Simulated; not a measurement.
**B₂₄N₂₅: single-point calculation (part 2 of 2)**

The same run, continued: B₂₄N₂₅ (defect cell, 49 atoms in the cell); DFT PBE, scalar-relativistic, plane waves, PAW, spin-polarised; cutoff 420 eV, 2×2×2 k-mesh, Gaussian smearing of 0.05 eV, collinear spins. The structure derives from a Materials Project entry.

## Output, continued
```
  k-point 0 ↑: bands = ["-14.3679", "-11.8084", "-11.2823", "-10.8084", "-10.6579", "-10.5783", "-10.3267", "-10.2403", "-10.0242", "-9.8264", "-9.8008", "-9.5532", "-9.5428", "-9.4850", "-9.0699", "-9.0047", "-8.9713", "-8.9389", "-8.8953", "-8.4271", "-8.3139", "-8.2995", "-7.7430", "-7.7202", "-6.7694", "-3.4900", "-2.8108", "-2.6854", "-2.5209", "-2.1307", "-2.0269", "-1.9520", "-1.9000", "-1.8339", "-1.7333", "-1.5042", "-1.4203", "-1.4129", "-1.3737", "-1.2768", "-1.2610", "-0.9465", "-0.9021", "-0.4319", "-0.1961", "0.0230", "0.0777", "0.2416", "0.7015", "0.7201", "0.9561", "1.0009", "1.0763", "1.1255", "1.3000", "1.3612", "1.4641", "1.5519", "1.6572", "1.7642", "1.8264", "1.8516", "1.9986", "2.0246", "2.0593", "2.0932", "2.1460", "2.1909", "2.2999", "2.4031", "2.4662", "2.5362", "2.6630", "2.6711", "2.7963", "3.0355", "3.1326", "3.2609", "3.3190", "3.6956", "3.7807", "4.0557", "4.0563", "4.2225", "4.2238", "4.3022", "4.3211", "4.3556", "4.4330", "4.7464", "5.0039", "5.0104", "5.1434", "5.3483", "5.6284", "5.6476", "6.1519", "6.2408", "6.4617", "10.0882", "10.1381", "10.4512", "11.1747", "11.2283", "11.6524", "11.8548", "11.9321", "12.0701", "12.0934", "12.2576", "12.2843", "12.4121", "12.4568", "13.2972", "13.6302", "14.0744", "14.1196", "14.2253", "14.4413", "14.4577", "14.6262", "14.7833", "14.8304", "14.9620", "15.0889", "15.7484", "15.9920", "16.2325", "16.2432", "16.3827", "16.4113", "16.4739", "16.5462", "16.7272", "16.7889", "16.7896", "16.8263", "16.8354", "17.1258", "17.1860", "17.4997", "17.6562", "17.6854", "17.9625", "17.9632", "18.0428", "18.3003", "18.4284", "18.5284"]
  k-point 1 ↑: bands = ["-14.3618", "-11.6704", "-11.2673", "-10.9198", "-10.8832", "-10.4519", "-10.4482", "-10.4199", "-10.0077", "-9.9426", "-9.9230", "-9.8328", "-9.6355", "-9.1194", "-8.8372", "-8.7823", "-8.6871", "-8.6135", "-8.4695", "-8.4211", "-8.3019", "-8.2776", "-8.0998", "-8.0278", "-6.8237", "-3.5739", "-3.5318", "-3.0882", "-2.8497", "-2.6594", "-2.5342", "-2.3127", "-2.1603", "-2.0997", "-1.9410", "-1.4839", "-1.3492", "-1.0164", "-0.5186", "-0.2718", "-0.2692", "-0.0417", "-0.0145", "0.1548", "0.1937", "0.2408", "0.3270", "0.4042", "0.4441", "0.5987", "0.6418", "0.6771", "0.6795", "0.8472", "0.8762", "1.0023", "1.4494", "1.4667", "1.5822", "1.6647", "1.6818", "1.8930", "2.1355", "2.1474", "2.1750", "2.1977", "2.2752", "2.3505", "2.4459", "2.5332", "2.5949", "2.8133", "2.9259", "2.9311", "2.9545", "2.9647", "2.9937", "3.0688", "3.3143", "3.3584", "3.4307", "3.5363", "3.6172", "3.7372", "3.7624", "4.1922", "4.2192", "4.4352", "4.5734", "4.7054", "4.8836", "4.9671", "5.2377", "5.5330", "5.5797", "5.7556", "6.0195", "6.0804", "6.2792", "9.9655", "10.5377", "10.6080", "10.7230", "10.9165", "11.0232", "11.3875", "11.5445", "11.6846", "11.8722", "12.1464", "12.5019", "12.6820", "13.2052", "13.2660", "13.8945", "13.9354", "14.1244", "14.1657", "14.1678", "14.1832", "14.7413", "15.5204", "15.7646", "16.0324", "16.1774", "16.2017", "16.4125", "16.4773", "16.5780", "16.7574", "16.9995", "17.1204", "17.2354", "17.2586", "17.3467", "17.4195", "17.4398", "17.5554", "17.6496", "17.6560", "17.6756", "17.7151", "17.7680", "17.8010", "17.8433", "17.8755", "18.0741", "18.1399", "18.1415"]
  k-point 2 ↑: bands = ["-14.3623", "-11.7244", "-11.2873", "-11.0755", "-10.9978", "-10.3852", "-10.2178", "-10.1632", "-9.8349", "-9.6729", "-9.6699", "-9.6016", "-9.5660", "-9.5361", "-9.1017", "-9.0814", "-8.9666", "-8.8502", "-8.6237", "-8.6056", "-8.2030", "-8.1630", "-8.1270", "-8.0461", "-6.7792", "-3.1326", "-3.0074", "-2.4714", "-2.4469", "-2.2008", "-2.0114", "-1.9430", "-1.9054", "-1.8242", "-1.7786", "-1.4366", "-1.3351", "-1.1618", "-1.0929", "-0.9369", "-0.7374", "-0.6256", "-0.3948", "-0.3584", "-0.2059", "-0.2023", "-0.1818", "-0.1507", "-0.1061", "0.0151", "0.3016", "0.3747", "0.3749", "0.4170", "0.6364", "1.0637", "1.3429", "1.5524", "1.7619", "1.9948", "2.0105", "2.0877", "2.1988", "2.2347", "2.3200", "2.3313", "2.3633", "2.4233", "2.5500", "2.6882", "2.7421", "2.7461", "2.8459", "2.8821", "3.0760", "3.2014", "3.3783", "3.5237", "3.7058", "3.7419", "3.7527", "3.8176", "3.8990", "3.9525", "4.0625", "4.2534", "4.3129", "4.3650", "4.5858", "4.6921", "4.8248", "4.8376", "5.2289", "5.3119", "5.6597", "5.8079", "5.8767", "6.2122", "6.2846", "10.0906", "10.6868", "10.7955", "10.9707", "11.3730", "11.5263", "11.5955", "11.6291", "11.9892", "12.2714", "12.6920", "12.7782", "13.0100", "13.0113", "13.2345", "13.3378", "13.4674", "13.7358", "13.8220", "13.8654", "13.9199", "14.3948", "14.9693", "15.2367", "15.3478", "15.3718", "15.5594", "15.7413", "15.9464", "16.0204", "16.1575", "16.2955", "16.3078", "16.3441", "16.4719", "16.5835", "16.9645", "17.0789", "17.2935", "17.3404", "17.4762", "17.6403", "17.7033", "17.7868", "17.8812", "17.9022", "18.0027", "18.1329", "18.1482", "18.1854"]
  k-point 7 ↓: bands = ["-14.0466", "-11.5553", "-11.2025", "-11.0436", "-10.9700", "-10.5203", "-10.5046", "-10.4951", "-9.8497", "-9.8182", "-9.8137", "-9.7356", "-9.6212", "-9.0874", "-8.8161", "-8.7606", "-8.6730", "-8.5997", "-8.5020", "-8.4461", "-8.2619", "-8.2277", "-8.0756", "-7.9949", "-6.4675", "-3.4463", "-3.3943", "-3.1171", "-2.8459", "-2.5929", "-2.5436", "-2.3410", "-2.2094", "-2.0632", "-1.9180", "-1.5028", "-1.3486", "-0.8603", "-0.3617", "-0.2631", "-0.1191", "-0.0448", "0.1737", "0.2066", "0.2648", "0.3854", "0.3918", "0.4403", "0.6586", "0.7138", "0.7197", "0.7513", "0.8368", "0.9188", "0.9471", "1.2519", "1.3280", "1.3904", "1.4130", "1.4424", "1.5736", "1.5860", "1.6714", "1.7554", "1.8160", "1.8658", "2.1693", "2.1769", "2.2670", "2.3325", "2.3625", "2.4298", "2.6385", "2.8365", "2.9536", "3.1157", "3.2736", "3.4328", "3.5008", "3.5825", "3.9897", "4.0896", "4.1527", "4.2546", "4.3071", "4.3541", "4.5161", "4.5877", "4.5999", "4.6637", "4.9595", "5.2263", "5.2894", "5.4050", "5.4684", "5.6383", "5.9003", "6.3457", "7.3283", "9.8037", "10.4482", "10.5746", "10.8379", "10.8876", "11.1407", "11.5027", "11.7838", "11.7900", "12.0231", "12.0651", "12.6512", "13.3798", "14.0465", "14.1529", "14.1626", "14.3335", "14.4361", "14.4842", "14.7289", "14.7342", "14.7797", "14.7876", "14.9059", "14.9403", "15.1435", "15.2671", "15.4935", "15.5605", "15.8547", "15.9935", "16.2751", "16.4482", "16.8405", "17.1326", "17.2350", "17.3415", "17.5011", "17.5053", "17.8274", "17.9081", "17.9225", "17.9582", "18.0709", "18.1263", "18.1520", "18.2021", "18.2344", "18.3115", "18.3887"]
--- Löwdin populations: 49 sites ---
  site symbol       q [e]    m [muB]
     0      B      2.6863    -0.0199
     1      B      2.6467    -0.0161
     2      B      2.5925    -0.0013
     3      B      2.6378     0.0015
     4      B      2.6047     0.0022
     5      B      2.6358    -0.0009
     6      B      2.6086     0.0021
     7      B      2.6337     0.0071
     8      B      2.6011     0.0000
     9      B      2.6316     0.0006
    10      B      2.6378     0.0015
    11      B      2.6068     0.0017
    12      B      2.6301     0.0005
    13      B      2.5930     0.0124
    14      B      2.6086     0.0021
    15      B      2.6250     0.0060
    16      B      2.6011     0.0000
    17      B      2.6313    -0.0005
    18      B      2.6047     0.0022
    19      B      2.6301     0.0005
    20      B      2.5995     0.0002
    21      B      2.6337     0.0072
    22      B      2.6316     0.0006
    23      B      2.5930     0.0125
    24      N      5.3194     0.0032
    25      N      5.3357     0.0083
    26      N      5.3438     0.0069
    27      N      5.3249    -0.0005
    28      N      5.3396     0.0027
    29      N      5.3237     0.0076
    30      N      5.3484    -0.0022
    31      N      5.3149     0.0101
    32      N      5.3552    -0.0007
    33      N      5.3347     0.0160
    34      N      5.3194     0.0032
    35      N      5.3396     0.0027
    36      N      5.1197     0.0125
    37      N      5.3223     0.0991
    38      N      5.3357     0.0083
    39      N      5.3149     0.0101
    40      N      5.3439     0.0069
    41      N      5.3347     0.0160
    42      N      5.3406     0.0011
    43      N      5.3237     0.0077
    44      N      5.3225     0.0984
    45      N      5.3202     0.0046
    46      N      5.3209     0.0007
    47      N      5.3365     0.0083
    48      N      5.0485     0.6420
  spilling = 0.006657 (of n_electrons = 197.000000)
--- Bader charges: 49 sites ---
  site symbol  charge [e]  shift [e]    m [muB]
     0      B      2.2385     0.0004    -0.0049
     1      B      2.2180     0.0006    -0.0044
     2      B      2.2266     0.0005    -0.0004
     3      B      2.2147     0.0005     0.0013
     4      B      2.2230     0.0005     0.0010
     5      B      2.2121     0.0005    -0.0003
     6      B      2.2208     0.0005     0.0012
     7      B      2.2138     0.0005     0.0034
     8      B      2.2239     0.0005     0.0002
     9      B      2.2164     0.0005     0.0002
    10      B      2.2147     0.0005     0.0013
    11      B      2.2196     0.0005     0.0006
    12      B      2.2166     0.0005     0.0002
    13      B      2.2224     0.0005     0.0060
    14      B      2.2208     0.0005     0.0012
    15      B      2.2160     0.0005     0.0023
    16      B      2.2239     0.0005     0.0002
    17      B      2.2155     0.0005    -0.0001
    18      B      2.2230     0.0005     0.0010
    19      B      2.2167     0.0005     0.0002
    20      B      2.2199     0.0005     0.0002
    21      B      2.2138     0.0005     0.0034
    22      B      2.2165     0.0005     0.0002
    23      B      2.2224     0.0005     0.0060
    24      N     -2.2129     0.0005     0.0043
    25      N     -2.2229     0.0005     0.0100
    26      N     -2.2224     0.0005     0.0065
    27      N     -2.2114     0.0005     0.0003
    28      N     -2.2223     0.0005     0.0025
    29      N     -2.2094     0.0005     0.0105
    30      N     -2.2210     0.0005    -0.0005
    31      N     -2.2115     0.0005     0.0108
    32      N     -2.2127     0.0005    -0.0014
    33      N     -2.2002     0.0005     0.0170
    34      N     -2.2129     0.0005     0.0043
    35      N     -2.2222     0.0005     0.0025
    36      N     -1.5422     0.0011     0.0467
    37      N     -2.1215     0.0005     0.1036
    38      N     -2.2229     0.0005     0.0100
    39      N     -2.2115     0.0005     0.0108
    40      N     -2.2223     0.0005     0.0065
    41      N     -2.2002     0.0005     0.0170
    42      N     -2.2256     0.0005     0.0014
    43      N     -2.2094     0.0005     0.0106
    44      N     -2.1221     0.0005     0.1029
    45      N     -2.2089     0.0005     0.0042
    46      N     -2.2105     0.0005     0.0023
    47      N     -2.2225     0.0005     0.0101
    48      N     -0.9680     0.0016     0.5872
  estimated error of the sums over rays = 5.4e-4 e
```

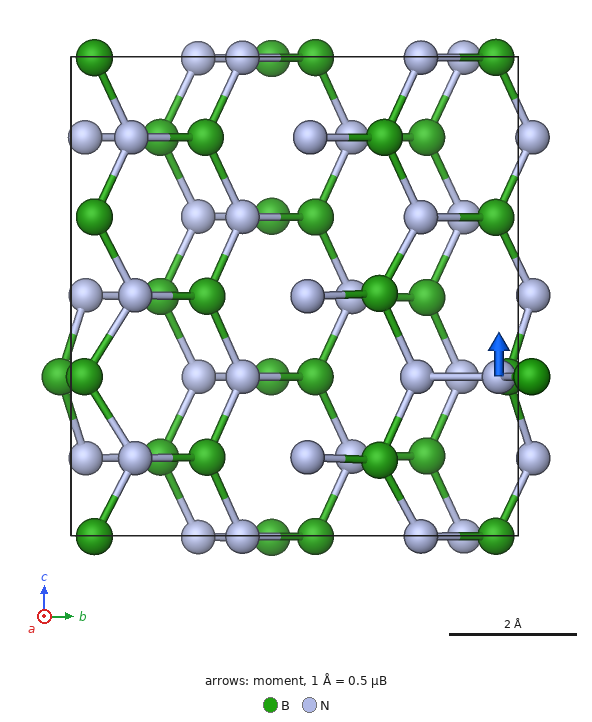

**Figure 1.** Magnetic moments of the sites as blue arrows (ball-and-stick view of the cell of the calculation, along the a axis); small moments hardly show. The run is collinear, so the axis drawn is arbitrary. Site moments: N49 (0.36 μB); N38, N45 (0.06 μB). They are counted near the atoms and needn't add up to the moment of the cell. Atoms are counted from 1 in the order of the input.

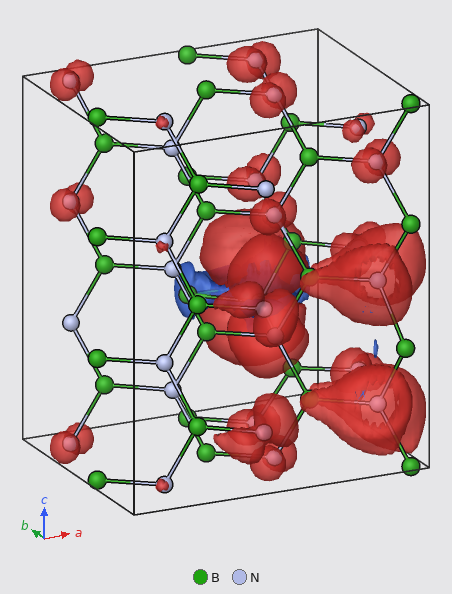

**Figure 2.** Isosurfaces of the spin density at +0.005 (red) and −0.005 e/Å³ (blue), seen slightly off an axis. Sticks mark near contacts. The outline is the calculation cell. The largest spin moments sit on N: +0.4 μB in one cell of 49 atoms: a single local moment. The cell of the calculation (49 atoms) carries 1.0 μB net. The plotted fields are those of the smooth pseudo-waves, so they aren't physical inside the PAW spheres.

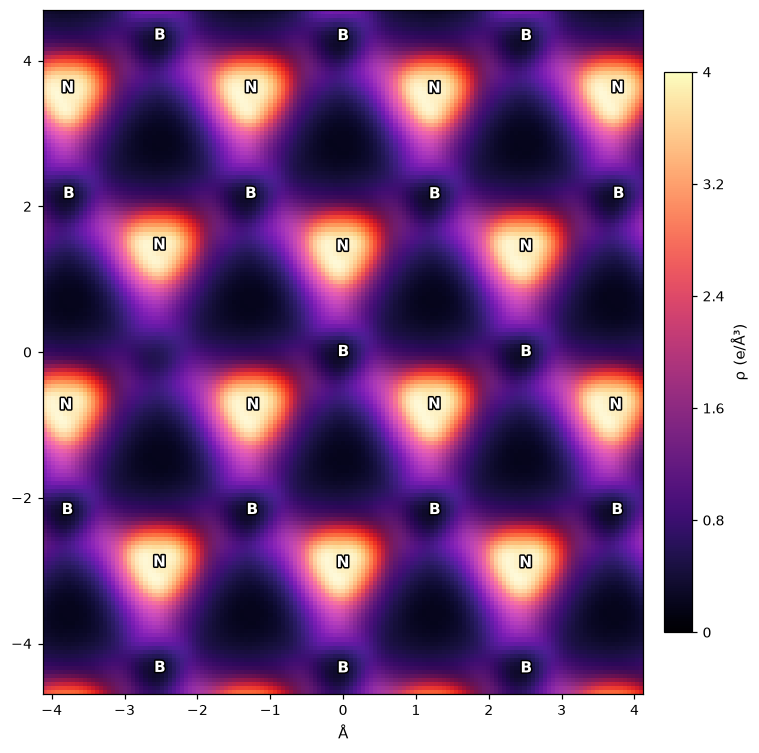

**Figure 3.** Valence charge density (pseudo) on the (110) plane of the calculation cell. Atoms in the plane: B and N. B–N (1.44 Å): ρ at the midpoint is about 1.8 e/Å³. B–N (1.46 Å): the density is about 1.8 e/Å³ at the midpoint. Away from the nuclei the density in this plane falls to 0.14 e/Å³ at its lowest.

Run time: the run behind this (49 atoms in its input) needed 2.4 min (wall time) on 4 threads of Arm Neoverse V2, with a peak memory of 1.8 GiB. Command: `dft run input.yaml --threads 4 --pin off --max-ram 10240MiB --backend cpu --events-out ev --progress --plain --runs-dir out`. The host was shared with other jobs. The program was a development build.
